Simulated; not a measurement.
**Two runs on GeSe**

System: GeSe (I4/mmm, 2 atoms in the cell).
Method of the first run: DFT r2SCAN, scalar-relativistic, plane waves, PAW, no spin polarisation.

The structure derives from a Materials Project entry. Text and figures count atoms from 1; the logs count them from 0 in places.

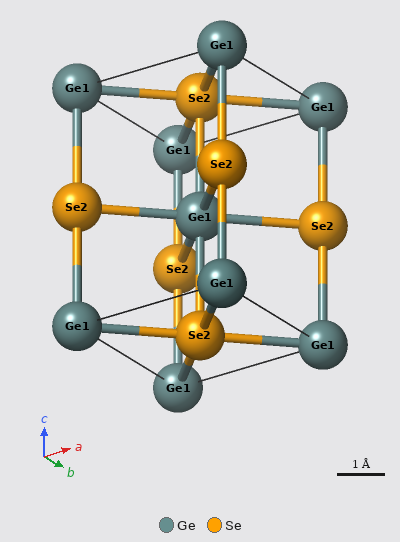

Figure 1. The input geometry (ball-and-stick view of the cell 2 times as large as that of the calculation, set on its symmetry axes, seen at an oblique angle; atoms are numbered from 1 in the order of the input).

**Input, the first run**
```yaml
crystal:
  lattice:
    - [0.0, 2.6680309724, 2.8084536552]
    - [2.6680309724, 0.0, 2.8084536552]
    - [2.6680309724, 2.6680309724, 0.0]
  atoms:
    - { symbol: Ge, position: [0.0, 0.0, 0.0] }
    - { symbol: Se, position: [0.5, 0.5, 0.5] }
basis:
  ecutwfc: 500
kpoints:
  mp_grid: { grid: [14, 14, 14] }
hamiltonian:
  xc: r2scan
scf:
  occupations: { method: gaussian, width: 0.15 }
output:
  forces: true
  stress: true
  eigenvalues: true
```

Command:
```bash
dft run input.yaml --threads 1 --pin off --max-ram 1228MiB --backend cpu --events-out ev --progress --plain --runs-dir out
```

Hardware: 1 thread of an Arm (aarch64) CPU, shared host.

**Output, shortened to warnings, some set-up lines, iterations and results (the first run)**
```
Basis set: ecut = 500 eV, 1015 PW (Γ), exchange–correlation on 120×120×120 points (64 copies of the dense FFT grid, shifted against one another)
Symmetry: 16 space group operations
k-points: 244 of 2744
Initial density: superposition of atomic densities (neutral atoms: chi_scale 0, normalization atom), corrected by the library's trained network
[...]
SCF iter   1: F=—  HF=-9781.134404 eV  |F-HF|=—  |Δ(HF+E_count)|=         —  Δρ=5.34e-3  dr2=8.84e-3  dr2_τ=2.77e-3  ethr=1.77e-3  ⟨swp⟩=5.1  Hψ=20144  notcnv=0
SCF iter   2: F=—  HF=-9781.156831 eV  |F-HF|=—  |Δ(HF+E_count)|=   2.24e-2  Δρ=2.74e-3  dr2=3.88e-3  dr2_τ=4.14e-5  ethr=2.95e-5  ⟨swp⟩=2.0  Hψ=11112  notcnv=0
SCF iter   3: F=—  HF=-9781.156730 eV  |F-HF|=—  |Δ(HF+E_count)|=   1.01e-4  Δρ=1.58e-3  dr2=1.29e-3  dr2_τ=1.25e-5  ethr=1.29e-5  ⟨swp⟩=1.1  Hψ=4655  notcnv=0
SCF iter   4: F=—  HF=-9781.156711 eV  |F-HF|=—  |Δ(HF+E_count)|=   1.91e-5  Δρ=3.73e-4  dr2=4.49e-5  dr2_τ=9.58e-7  ethr=4.29e-6  ⟨swp⟩=2.4  Hψ=6683  notcnv=0
SCF iter   5: F=—  HF=-9781.156710 eV  |F-HF|=—  |Δ(HF+E_count)|=   5.48e-7  Δρ=1.86e-4  dr2=1.26e-5  dr2_τ=2.14e-7  ethr=1.50e-7  ⟨swp⟩=2.0  Hψ=8297  notcnv=0
SCF iter   6: F=—  HF=-9781.156711 eV  |F-HF|=—  |Δ(HF+E_count)|=   4.57e-7  Δρ=4.80e-5  dr2=1.40e-6  dr2_τ=3.36e-8  ethr=4.20e-8  ⟨swp⟩=2.9  Hψ=8075  notcnv=0
SCF iter   7: F=-9781.156711 eV  HF=-9781.156711 eV  |F-HF|=4.12e-8  |Δ(HF+E_count)|=   8.72e-8  Δρ=1.06e-5  dr2=7.22e-8  dr2_τ=2.26e-9  ethr=3.33e-10  ⟨swp⟩=2.9  Hψ=15862  …
SCF 1 converged in 7 iterations: F = -9781.156711 eV  dr2 = 7.22e-8
SCF converged after 7 iterations
Free energy (F): -9781.156711 eV
Harris-Foulkes:  -9781.156711 eV  (|F-HF|=4.12e-8)
Internal energy: -9781.155125 eV  (E = F + TS)
E sigma→0 (E₀):  -9781.155918 eV
Entropy (-TS):   -0.001586 eV (-0.793 meV/atom)
Fermi energy:    11.404757 eV
--- Per-component energies (eV) ---
  E_band       = -484.749258
  E_kinetic    = 230.488005
  E_local      = -4366.307833  (includes V_loc(G=0)·N_el)
  E_nonlocal   = -179.762166
  E_hartree    = 2052.697633
  E_xc         = -168.495108
  E_vxc        = -175.346155  (∫ρ·V_xc dr)
  E_paw        = -3953.610066  (= ΣΔE_a)
  E_vpaw       = -108.361585  (= ΣTr[D̂ρ^β])
  E_aug_tail   = -0.000190  (compensation charges beyond the density's cutoff)
  E_vtau       = 9.151147  (kinetic-family band-sum trace: ∫τ·v_τ [+ j·A + Jᵃ·Aᵃ] dr)
  E_ewald      = -3393.314865
  E_core_change = -2.850536  (= ΣΔE_core)
  E_smearing   = -0.001586  (= −TS)
  E_closure    = -0.000000  (closes the sum)
  Σ components = -9781.156711   (vs F -9781.156711, Δ=0.00e0)
--- Forces (eV/Å), atoms counted from 1 ---
  atom   1  Ge     0.00000000     0.00000000     0.00000000
  atom   2  Se    -0.00000000    -0.00000000    -0.00000000
  max |Σ_I F_I| component: 3.16e-29 eV/Å
--- Stress (GPa, compression-positive) ---
       12.278500       0.000000      -0.000000
        0.000000      12.278500      -0.000000
       -0.000000      -0.000000       0.948365
  P = ⅓ Tr σ = 8.5018 GPa (85.018 kbar)
```

The input of the second run differs as follows (lines with − go, lines with + come):
```diff
-    - [0.0, 2.6680309724, 2.8084536552]
-    - [2.6680309724, 0.0, 2.8084536552]
+    - [0.0, 2.6680309724, 2.6680309724]
+    - [2.6680309724, 0.0, 2.6680309724]
```

What does this change do to the results?

With the same functional and potentials, the second run lies 40.9 meV per atom higher. The pressure goes from 8.50 to 13.36 GPa. The volume per atom goes from 19.99 to 18.99 Å³. The SCF takes 6 iterations against 7. The irreducible k-points go from 244 to 104. The plane waves at Γ go from 1015 to 941.

**Output, shortened to warnings, some set-up lines, iterations and results (the second run)**
```
Basis set: ecut = 500 eV, 941 PW (Γ), exchange–correlation on 120×120×120 points (64 copies of the dense FFT grid, shifted against one another)
Symmetry: 48 space group operations
k-points: 104 of 2744
Initial density: superposition of atomic densities (neutral atoms: chi_scale 0, normalization atom), corrected by the library's trained network
[...]
SCF iter   1: F=—  HF=-9781.045624 eV  |F-HF|=—  |Δ(HF+E_count)|=         —  Δρ=5.09e-3  dr2=6.74e-3  dr2_τ=3.31e-3  ethr=1.77e-3  ⟨swp⟩=5.1  Hψ=8659  notcnv=0
SCF iter   2: F=—  HF=-9781.074474 eV  |F-HF|=—  |Δ(HF+E_count)|=   2.88e-2  Δρ=1.73e-3  dr2=8.25e-4  dr2_τ=4.79e-5  ethr=2.25e-5  ⟨swp⟩=2.0  Hψ=4777  notcnv=0
SCF iter   3: F=—  HF=-9781.074807 eV  |F-HF|=—  |Δ(HF+E_count)|=   3.33e-4  Δρ=8.07e-4  dr2=1.52e-4  dr2_τ=4.86e-6  ethr=2.75e-6  ⟨swp⟩=2.5  Hψ=2741  notcnv=0
SCF iter   4: F=—  HF=-9781.074886 eV  |F-HF|=—  |Δ(HF+E_count)|=   7.99e-5  Δρ=1.66e-4  dr2=1.35e-5  dr2_τ=6.41e-7  ethr=5.05e-7  ⟨swp⟩=3.0  Hψ=3568  notcnv=0
SCF iter   5: F=—  HF=-9781.074883 eV  |F-HF|=—  |Δ(HF+E_count)|=   3.84e-6  Δρ=3.73e-5  dr2=5.12e-7  dr2_τ=1.73e-8  ethr=4.51e-8  ⟨swp⟩=2.0  Hψ=3251  notcnv=0
SCF iter   6: F=-9781.074882 eV  HF=-9781.074882 eV  |F-HF|=1.43e-8  |Δ(HF+E_count)|=   1.48e-7  Δρ=8.09e-6  dr2=9.15e-9  dr2_τ=5.70e-10  ethr=3.33e-10  ⟨swp⟩=5.1  Hψ=7988  …
SCF 1 converged in 6 iterations: F = -9781.074882 eV  dr2 = 9.15e-9
SCF converged after 6 iterations
Free energy (F): -9781.074882 eV
Harris-Foulkes:  -9781.074882 eV  (|F-HF|=1.43e-8)
Internal energy: -9781.074148 eV  (E = F + TS)
E sigma→0 (E₀):  -9781.074515 eV
Entropy (-TS):   -0.000734 eV (-0.367 meV/atom)
Fermi energy:    12.425158 eV
--- Per-component energies (eV) ---
  E_band       = -462.001275
  E_kinetic    = 232.128771
  E_local      = -4267.175701  (includes V_loc(G=0)·N_el)
  E_nonlocal   = -179.389507
  E_hartree    = 2014.181029
  E_xc         = -169.279254
  E_vxc        = -176.433228  (∫ρ·V_xc dr)
  E_paw        = -3953.788170  (= ΣΔE_a)
  E_vpaw       = -108.663304  (= ΣTr[D̂ρ^β])
  E_aug_tail   = -0.000176  (compensation charges beyond the density's cutoff)
  E_vtau       = 9.169222  (kinetic-family band-sum trace: ∫τ·v_τ [+ j·A + Jᵃ·Aᵃ] dr)
  E_ewald      = -3454.900605
  E_core_change = -2.850536  (= ΣΔE_core)
  E_smearing   = -0.000734  (= −TS)
  E_closure    = 0.000000  (closes the sum)
  Σ components = -9781.074882   (vs F -9781.074882, Δ=0.00e0)
--- Forces (eV/Å), atoms counted from 1 ---
  atom   1  Ge    -0.00000000     0.00000000     0.00000000
  atom   2  Se     0.00000000    -0.00000000    -0.00000000
  max |Σ_I F_I| component: 1.89e-29 eV/Å
--- Stress (GPa, compression-positive) ---
       13.358985      -0.000000       0.000000
        0.000000      13.358985      -0.000000
       -0.000000       0.000000      13.358985
  P = ⅓ Tr σ = 13.3590 GPa (133.590 kbar)
```

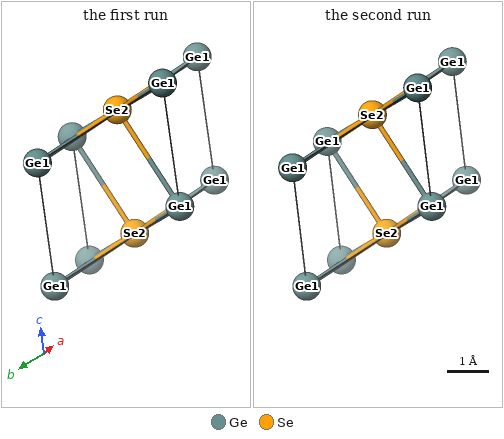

Figure 2. The two input geometries at one scale (ball-and-stick view of the reduced cell, seen at an oblique angle). The atoms keep their places relative to the cell (all moves are under 0.005 Å). Cell: a = b stay at 3.773 Å, c 3.874 → 3.773 Å (−2.6 %), α 119.1° → 120.0°, β 119.1° → 120.0°. Volume −5.0 %. Among the contacts that change: Ge1–Se2 2.808 → 2.668 Å.

**The two runs side by side**

```tsv
quantity	the first run	the second run
outcome	converged	converged
free energy per atom (eV)	−4890.5784	−4890.5374
energy per atom, smearing taken to zero (eV)	−4890.5780	−4890.5373
pressure (GPa)	8.50	13.36
volume per atom (Å³)	19.99	18.99
largest force (eV/Å)	0.000	0.000
SCF iterations	7	6
irreducible k-points	244	104
plane waves at Γ	1015	941
wall time (shared host)	23 s	9.6 s
```

For the second run: The cell is under a pressure of 13.4 GPa at this level, so it is not at its volume of zero pressure.
